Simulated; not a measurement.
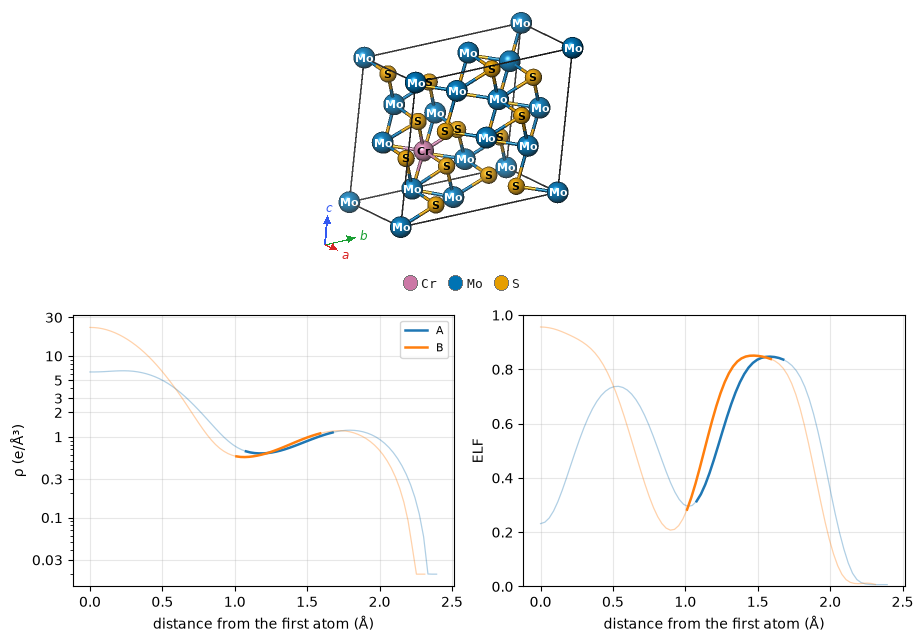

*CrMo11S24 (cell with a defect). Valence pseudo-density and electron localisation function along straight lines between neighbouring atoms. Thin, pale parts lie inside the atomic spheres. The structure is drawn too.*

The program warned that a starting moment wasn't kept; spin-polarised, but the moments vanished.

All numbers below come from DFT PBE+D3(BJ), scalar-relativistic, plane waves, PAW.

The density is the valence pseudo-density of a PAW calculation; it isn't the true density close to the nuclei.

Input

```
crystal:
  lattice:
    - [-3.1495043331, 5.4551015236, -6.6457095426]
    - [6.2990086662, 0.0, -6.6457095426]
    - [-3.1495043331, -5.4551015236, -6.6457095426]
  atoms:
    - { symbol: Cr, position: [0.3333333333, 0.3333333333, 0.3333333333], spin: 3.0 }
    - { symbol: Mo, position: [0.0, 0.5, 0.5] }
    - { symbol: Mo, position: [0.6666666667, 0.1666666667, 0.1666666667] }
    - { symbol: Mo, position: [0.5, 0.0, 0.5] }
    - { symbol: Mo, position: [0.1666666667, 0.6666666667, 0.1666666667] }
    - { symbol: Mo, position: [0.8333333333, 0.8333333333, 0.3333333333] }
    - { symbol: Mo, position: [0.5, 0.5, 0.0] }
    - { symbol: Mo, position: [0.1666666667, 0.1666666667, 0.6666666667] }
    - { symbol: Mo, position: [0.8333333333, 0.3333333333, 0.8333333333] }
    - { symbol: Mo, position: [0.3333333333, 0.8333333333, 0.8333333333] }
    - { symbol: Mo, position: [0.0, 0.0, 0.0] }
    - { symbol: Mo, position: [0.6666666667, 0.6666666667, 0.6666666667] }
    - { symbol: S, position: [0.2547475151, 0.0880808484, 0.4214141818] }
    - { symbol: S, position: [0.9214141818, 0.2547475151, 0.5880808484] }
    - { symbol: S, position: [0.5880808484, 0.9214141818, 0.2547475151] }
    - { symbol: S, position: [0.4214141818, 0.7547475151, 0.5880808484] }
    - { symbol: S, position: [0.0880808484, 0.4214141818, 0.2547475151] }
    - { symbol: S, position: [0.7547475151, 0.5880808484, 0.4214141818] }
    - { symbol: S, position: [0.4214141818, 0.2547475151, 0.0880808484] }
    - { symbol: S, position: [0.0880808484, 0.9214141818, 0.7547475151] }
    - { symbol: S, position: [0.7547475151, 0.0880808484, 0.9214141818] }
    - { symbol: S, position: [0.2547475151, 0.5880808484, 0.9214141818] }
    - { symbol: S, position: [0.9214141818, 0.7547475151, 0.0880808484] }
    - { symbol: S, position: [0.5880808484, 0.4214141818, 0.7547475151] }
    - { symbol: S, position: [0.0785858182, 0.9119191516, 0.2452524849] }
    - { symbol: S, position: [0.7452524849, 0.0785858182, 0.4119191516] }
    - { symbol: S, position: [0.4119191516, 0.7452524849, 0.0785858182] }
    - { symbol: S, position: [0.2452524849, 0.5785858182, 0.4119191516] }
    - { symbol: S, position: [0.9119191516, 0.2452524849, 0.0785858182] }
    - { symbol: S, position: [0.5785858182, 0.4119191516, 0.2452524849] }
    - { symbol: S, position: [0.2452524849, 0.0785858182, 0.9119191516] }
    - { symbol: S, position: [0.9119191516, 0.7452524849, 0.5785858182] }
    - { symbol: S, position: [0.5785858182, 0.9119191516, 0.7452524849] }
    - { symbol: S, position: [0.0785858182, 0.4119191516, 0.7452524849] }
    - { symbol: S, position: [0.7452524849, 0.5785858182, 0.9119191516] }
    - { symbol: S, position: [0.4119191516, 0.2452524849, 0.5785858182] }
  host:
    lattice:
      - [3.1495043331, 0.0, 0.0]
      - [-1.5747521666, 2.7275507618, 0.0]
      - [0.0, 0.0, 6.6457095426]
    atoms:
      - { symbol: Mo, position: [0.0, 0.0, 0.0] }
      - { symbol: S, position: [0.3333333333, 0.6666666667, 0.2357574547] }
      - { symbol: S, position: [0.3333333333, 0.6666666667, 0.7642425453] }
basis:
  ecutwfc: 420
  xc_grid: 2
kpoints:
  mp_grid: { grid: [2, 2, 2], shift: [0.5, 0.5, 0.5] }
hamiltonian:
  xc: pbe
  dispersion: d3bj
scf:
  occupations: { method: gaussian, width: 0.01 }
output:
  forces: true
  stress: false
  eigenvalues: true
  populations: true
  charged_corrections:
    defect_position: [0.33333333, 0.33333333, 0.33333333]
    epsilon: [[14.1213, 0.0, 0.0], [0.0, 14.1213, 0.0], [0.0, 0.0, 4.6965]]
  write_density: true
  write_potential: true
  elf: true
  volumetric_format: npy
magnetization:
  spin_polarized: true
relax:
  adjacent_minimum: "off"
  f_tol: 0.025
  max_steps: 45
```

Run with:

```sh
dft run input.yaml --threads 4 --pin off --max-ram 10240MiB --backend cpu --events-out ev --progress --plain --runs-dir out
```

The fields are those of the run's last geometry, not of the input's.

### Which curve belongs to which contact (Cr–S and Mo–S)? The first atom named is at distance zero.

Curve A: Mo–S (2.39 Å): ρ at the midpoint is about 0.62 e/Å³; the ELF peaks at about 0.85 in the valence shell of S, 0.8 Å from its nucleus, and is about 0.45 at the midpoint. Curve B: Cr–S (2.31 Å): ρ at the midpoint is about 0.59 e/Å³; the ELF peaks at about 0.85 in the valence shell of S, 0.8 Å from its nucleus, and is about 0.55 at the midpoint.

Cost: the PBE+D3(BJ) relaxation behind this (36 atoms in its input) took 68 s on 4 threads of AMD EPYC 9R45 (Zen 5), with a peak memory of 2.7 GiB. The machine was shared with other jobs. The program was a development build.
